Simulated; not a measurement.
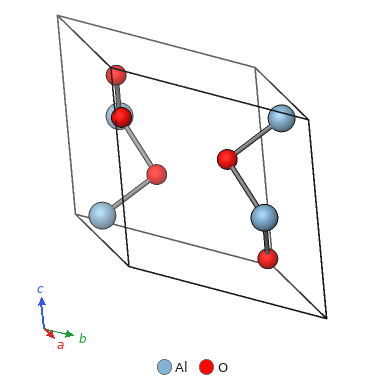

System: Al₂O₃, space group C2/c (No. 15). The picture shows the cell.

Structure:
```xyz
10
Lattice="4.3706 -2.8526 0.0261 4.3706 2.8526 0.0261 -2.1301 0.0000 4.6236" Properties=species:S:1:pos:R:3 pbc="T T T"
Al    0.2089    0.5183    2.6888
Al    6.4021   -0.5183    1.9870
Al    1.2740   -0.5183    0.3770
Al    5.3371    0.5183    4.2987
O     1.7555    0.6239    1.6297
O     3.8380    2.6167    1.1820
O     5.9206    0.6239    0.7342
O     4.8556   -0.6239    3.0460
O     2.7730   -2.6167    3.4938
O     0.6904   -0.6239    3.9415
```

How it was computed, with an electronic-structure code: one atom of a crystal moved along a line, all else fixed, by plane-wave density functional theory with PAW datasets, free energies less that of the undisturbed cell; scalar-relativistic. Level: r2SCAN, no spin polarisation.

wave cutoff 500 eV; k mesh 6×6×6; occupations Gaussian; smearing width 0.05 eV; k shift (0, 0, 0) (mesh steps); start relaxed; moved atom 5; direction (−0.5135, 0.6486, 0.5619) (Cartesian unit vector).

Describe the result: the energy change and force along the direction (sum over moved atoms) against displacement. The displacement takes the values −0.20, −0.15, −0.10, 0.00, 0.05, 0.10, 0.15, 0.20 Å.

The energy rises on both sides of the starting structure, which is therefore the lowest of these points. The energy change is 0.5017 eV/cell at displacement −0.20 Å and 0.5589 eV/cell at 0.20 Å; the lowest computed point is at displacement 0.00 Å (0.0000 eV/cell). The force along the direction (sum over moved atoms) falls from 4.9 eV/Å at displacement −0.20 Å to −5.8 eV/Å at 0.20 Å, and changes sign near 0.00 Å. The harmonic force constant k (E = k x²/2 near the start) is 26.3 eV/Å².

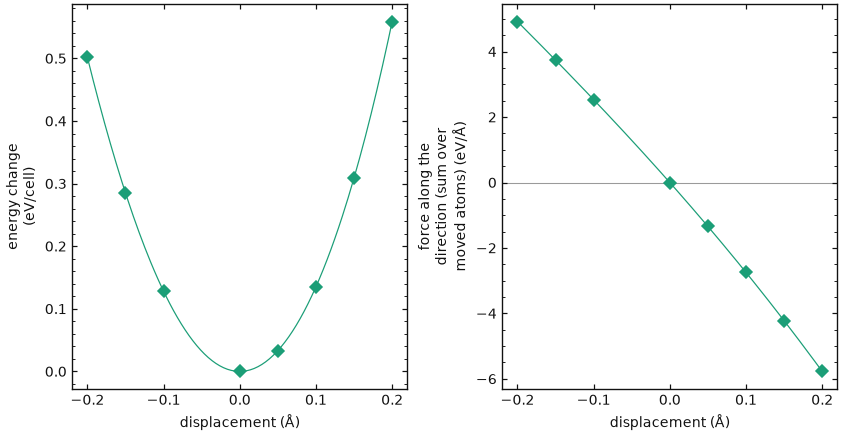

Time and hardware: 8 of the runs behind this (r2SCAN single point; inputs of 10 atoms) took 20 to 51 s of wall time each (median 45 s), on 2 threads of Intel Xeon Platinum 8488C (Sapphire Rapids). Launch command: `dft run input.yaml --threads 2 --pin off --max-ram 5120MiB --backend cpu --events-out ev --progress --plain --runs-dir out`. The hosts were shared, and the program was a development build.
